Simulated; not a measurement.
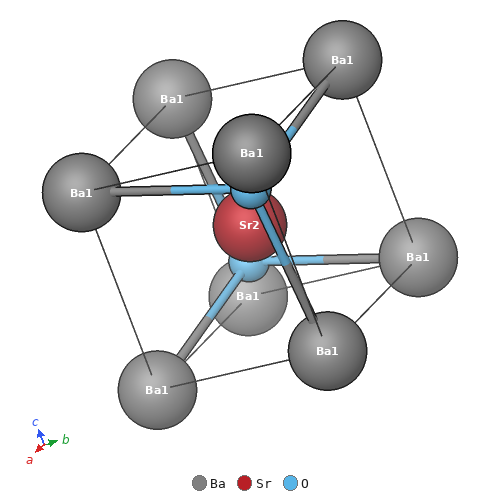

The system is BaSrO2 (R-3m, No. 166; 4 atoms in the cell); the picture shows the reference structure. The energy is mapped over the lattice constants a and c of the conventional cell. First axis: lattice constant a (and b). Second axis: lattice constant c. Nothing is relaxed (fractional coordinates fixed). The scan uses a 5 × 5 grid. All energies are given in meV/atom relative to the lowest grid point. These are results of DFT LDA, scalar-relativistic, plane waves, PAW, not measurements. Settings: cutoff 520 eV, k-mesh 9×9×9, gaussian smearing 0.05 eV, no spin polarisation.

Its coordinates:

```yaml
crystal:
  lattice:
    - [1.85114, 1.06876, 6.09073]
    - [-1.85114, 1.06876, 6.09073]
    - [0.00000, -2.13752, 6.09073]
  atoms:
    - { symbol: Ba, position: [0.00000, 0.00000, 0.00000] }
    - { symbol: Sr, position: [0.50000, 0.50000, 0.50000] }
    - { symbol: O, position: [0.75529, 0.75529, 0.75529] }
    - { symbol: O, position: [0.24471, 0.24471, 0.24471] }
```

The input of one point:

```yaml
crystal:
  lattice:
    - [1.8511443645, 1.0687586972, 6.0907279632]
    - [-1.8511443645, 1.0687586972, 6.0907279632]
    - [0.0, -2.1375173943, 6.0907279632]
  atoms:
    - { symbol: Ba, position: [0.0, 0.0, 0.0] }
    - { symbol: Sr, position: [0.5, 0.5, 0.5] }
    - { symbol: O, position: [0.7552860908, 0.7552860908, 0.7552860908] }
    - { symbol: O, position: [0.2447139092, 0.2447139092, 0.2447139092] }
basis:
  ecutwfc: 520.0
kpoints:
  mp_grid: { grid: [9, 9, 9] }
hamiltonian:
  xc: lda
  pseudopotentials: { kind: paw }
scf:
  occupations: { method: gaussian, width: 0.05 }
output:
  forces: true
  stress: true
  eigenvalues: true
  write_density: true
  write_potential: true
  elf: true
  volumetric_format: npy
```

Range: lattice constant a (and b) from 3.443 to 3.961 Å; lattice constant c from 16.08 to 20.46 Å.

Q: What will the energy surface look like?

A: The lowest grid point is at lattice constant a (and b) = 3.702 Å, lattice constant c = 18.27 Å. No other kind of well shows on this grid. The highest grid point, lattice constant a (and b) = 3.443 Å, lattice constant c = 16.08 Å, lies 507 meV/atom above the lowest. Round the minimum the valley is somewhat tilted: raising lattice constant a (and b) shifts the best value of lattice constant c downwards (coupling k₁₂/√(k₁₁k₂₂) about 0.5). The gap on the k-mesh is 2.5 eV at the lowest point and runs from 1.0 to 2.7 eV over the map.

```tsv
lattice constant c ↓, lattice constant a (and b) →	3.443	3.573	3.702	3.832	3.961
20.46	146	107	122	183	279
19.37	97	33	31	80	169
18.27	136	32	0	27	102
17.18	271	108	33	27	78
16.08	507	266	131	80	96
```

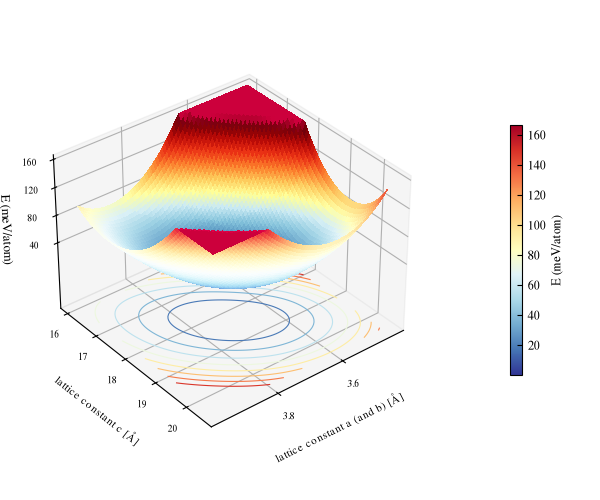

The picture shows a relief with its contours projected below, the highest walls cut off. Between grid points the surface is interpolated.

Time for the 25 points that were run: 8 min on 1 thread of Arm Neoverse N1, on a shared host.
